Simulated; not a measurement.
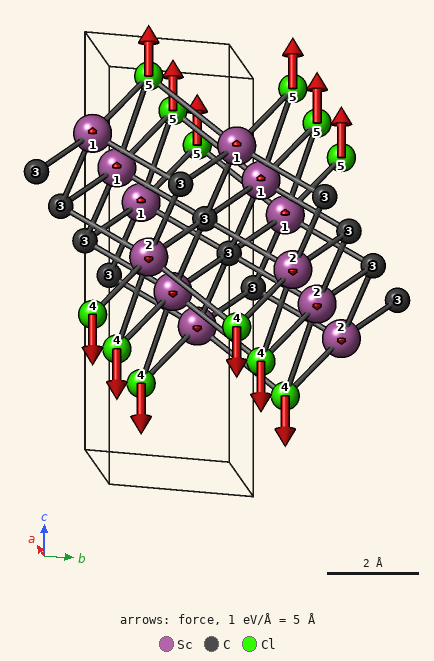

Starting geometry of solid Sc₂CCl₂ (built on the database structure type) with the computed forces as red arrows. The picture is a ball-and-stick view of the cell of the calculation, repeated 3 × 2 × 1 with one cell outlined, seen from a free direction.

All numbers below come from an electronic-structure code, DFT, r2SCAN+rVV10, plane waves, PAW.

Input file:
```yaml
crystal:
  lattice:
    - [3.4016141289, 0.0, 0.0]
    - [-1.7008070645, 2.9458842495, 0.0]
    - [0.0, 0.0, 9.4542686802]
  atoms:
    - { symbol: Sc, position: [0.6666666667, 0.3333333333, 0.6293243133] }
    - { symbol: Sc, position: [0.3333333333, 0.6666666667, 0.3706756867] }
    - { symbol: C, position: [0.0, 0.0, 0.5] }
    - { symbol: Cl, position: [0.6666666667, 0.3333333333, 0.1959403075] }
    - { symbol: Cl, position: [0.3333333333, 0.6666666667, 0.8040596925] }
kpoints:
  mp_grid: { grid: [12, 12, 4] }
hamiltonian:
  xc: r2scan
  dispersion: rvv10
scf:
  occupations: { method: fermi_dirac, width: 0.03 }
relax:
  f_tol: 0.01
  cell: {}
  max_steps: 120
output:
  write_density: true
  write_potential: true
  elf: true
  volumetric_format: npy
```

Run as
```bash
dft run input.yaml --threads 2 --pin off --max-ram 2211MiB --backend cpu --events-out ev --progress --plain --runs-dir out
```

What follows when this structure is relaxed?

It isn't relaxed: the largest force vector, on Cl atoms, is 0.23 eV/Å. The atoms end up moving mostly along the starting forces (cosine between the two patterns 0.96). The largest moves relative to the cell, 0.19 Å, are those of Cl4 and Cl5. Cl5 goes along +c. Largest moves by element: Cl 0.19 Å, Sc 0.08 Å. C stays in place. Cell: a = b 3.402 → 3.427 Å (+0.8 %), c 9.454 → 8.865 Å (−6.2 %). Volume −4.8 %. Some distances before and after: Sc1–Sc2 3.136 → 3.154 Å, Sc1–Cl5 2.566 → 2.584 Å, Sc1–C3 2.313 → 2.329 Å. The space group stays P-3m1 (No. 164). The energy falls by 9.5 meV per atom in 5 accepted moves (6 points after the start). The largest force component goes from 0.23 to 0.00065 eV/Å. Pressure: 1.73 GPa at the start and −0.01 GPa at the end. The SCF was repeated once at an unchanged geometry on a basis and grid sized afresh for the cell, which shifted the energy by 0.2 meV per atom at most. The run took 77 s on 2 threads of Arm Neoverse V2, with other jobs on the host, peak memory 0.84 GiB.
